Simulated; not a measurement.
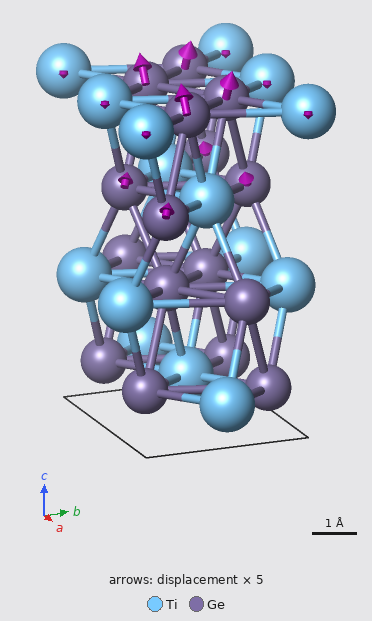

A constrained relaxation of a slab of composition TiGe2 (cut from the Fddd phase). The starting structure is drawn; purple arrows show the displacements, magnified 5 times.

A ball-and-stick model of the 2 × 1 repeat of the cell, outlined in the plane, without the vacuum, seen slightly off an axis.

Case: clean slab, lower half held. The slab is the (0 1 0) face of TiGe2. 6 atoms are held fixed.

Theory: DFT PBEsol, scalar-relativistic, plane waves, PAW.

Input
```yaml
crystal:
  lattice:
    - [4.9923952382, 0.0, 0.0]
    - [-2.4961976191, 4.2629633775, 0.0]
    - [0.0, 0.0, 23.5493974825]
  atoms:
    - { symbol: Ti, position: [0.0, 0.5, 0.3609434172] }
    - { symbol: Ge, position: [0.6683267701, 0.8366535403, 0.3609434172] }
    - { symbol: Ge, position: [0.3316732299, 0.1633464597, 0.3609434172] }
    - { symbol: Ti, position: [0.5, 0.0, 0.4536478057] }
    - { symbol: Ge, position: [0.8316732299, 0.6633464597, 0.4536478057] }
    - { symbol: Ge, position: [0.1683267701, 0.3366535403, 0.4536478057] }
    - { symbol: Ti, position: [0.5, 0.5, 0.5463521943] }
    - { symbol: Ge, position: [0.1683267701, 0.8366535403, 0.5463521943] }
    - { symbol: Ge, position: [0.8316732299, 0.1633464597, 0.5463521943] }
    - { symbol: Ti, position: [0.0, 0.0, 0.6390565828] }
    - { symbol: Ge, position: [0.3316732299, 0.6633464597, 0.6390565828] }
    - { symbol: Ge, position: [0.6683267701, 0.3366535403, 0.6390565828] }
basis:
  ecutwfc: 420
kpoints:
  mp_grid: { grid: [7, 7, 1] }
hamiltonian:
  xc: pbesol
scf:
  occupations: { method: gaussian, width: 0.1 }
output:
  forces: true
  eigenvalues: true
  write_density: true
  write_potential: true
  elf: true
  volumetric_format: npy
relax:
  adjacent_minimum: "off"
  f_tol: 0.03
  max_steps: 70
  constraints: [{ sites: [0, 1, 2, 3, 4, 5] }]
efield:
  axis: 3
  dipole_correction: true
  ramp_width: 0.04
```

Command:
```bash
dft run input.yaml --threads 2 --pin off --max-ram 5120MiB --backend cpu --events-out ev --progress --plain --runs-dir out
```

**What happened in the run?**

The largest moves, 0.16 Å, are those of Ge11 and Ge12. Ge12 goes at 30° to the normal (+c side). By element the largest moves are Ge 0.16 Å, Ti 0.04 Å. The cell doesn't change. Among the contacts that change: Ge11–Ge12 2.858 → 3.009 Å, Ge11–Ge12 (another image) 2.858 → 2.737 Å, Ge8–Ge9 2.858 → 2.958 Å, Ti7–Ge11 2.609 → 2.698 Å. After 5 geometry steps the energy has fallen by 0.100 eV per cell of the calculation. Largest force component left free by the constraints: 0.65 eV/Å at the start, 0.016 eV/Å at the end. Cost: 3.3 min on 2 threads of Intel(R) Xeon(R) 6975P-C (Granite Rapids) (shared host), peak memory 1.5 GiB.
